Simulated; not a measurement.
## Electronic structure of PbO$_{2}$ in real space

```
Pb O
1.0
     5.42209    0.00000    0.00000
     0.00000    5.42209    0.00000
     0.00000    0.00000    5.42209
Pb O
4 8
Direct
  0.00000 0.00000 0.00000
  0.50000 0.50000 0.00000
  0.50000 0.00000 0.50000
  0.00000 0.50000 0.50000
  0.25000 0.25000 0.25000
  0.75000 0.75000 0.25000
  0.75000 0.25000 0.75000
  0.25000 0.75000 0.75000
  0.75000 0.25000 0.25000
  0.25000 0.75000 0.25000
  0.25000 0.25000 0.75000
  0.75000 0.75000 0.75000
```

Space group Fm-3m; changed on purpose from its base cell (volume × 1.06); computed pressure about −8 GPa in this cell.

Method: DFT r2SCAN, scalar-relativistic, plane waves, PAW.

In a PAW calculation such maps are meaningful between the atoms, not at the nuclei.

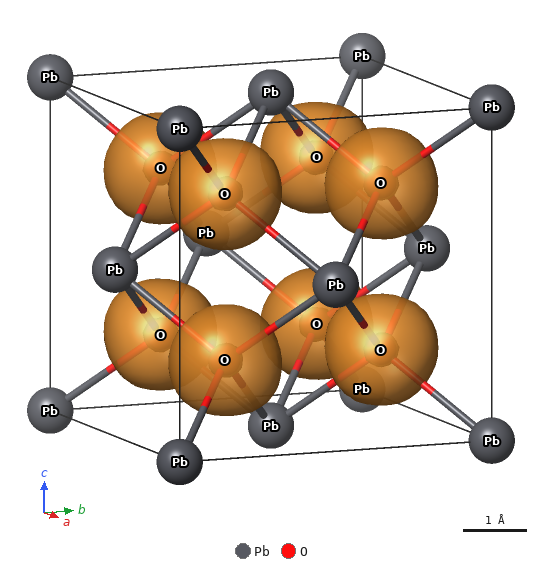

Figure 1. Isosurface of the electron localisation function at 0.6 (orange), seen at an oblique angle. Only the valence region is drawn (cores and ρ < 0.01 e/Å³ removed). Sticks mark near contacts.

### What do the ELF domains correspond to?

The ELF exceeds this value in eight regions wrapped around O (the valence shell of each), counted in one cell of 12 atoms. Any copies at cell faces, edges or corners count once. Along the contacts the grid gives the following. Pb–O (2.35 Å): the ELF peaks at about 0.85 in the valence shell of O, 0.6 Å from its nucleus, and drops to about 0.20 between the two atoms.

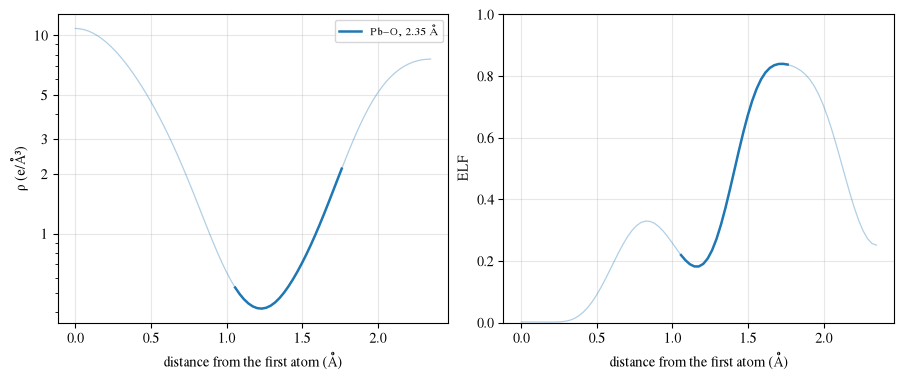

Figure 2. Valence charge density (pseudo) and ELF along straight lines between neighbouring atoms. Thin, pale parts lie inside the atomic spheres.

### What can be read from the curves?

Pb–O (2.35 Å): the density is about 0.43 e/Å³ at the midpoint; the ELF peaks at about 0.85 in the valence shell of O, 0.6 Å from its nucleus, and drops to about 0.20 between the two atoms.

### Metal or insulator at this level of theory?

It has no gap at the Fermi level in this calculation.

The r2SCAN single point behind this (3 atoms in its input) needed 11 s (wall time) on one thread of Arm Neoverse V2, with a peak memory of 0.46 GiB. Launch command: `dft run input.yaml --threads 1 --pin off --max-ram 2560MiB --backend cpu --events-out ev --progress --plain --runs-dir out`. The host was shared, so the time is rough. The program was a development build.
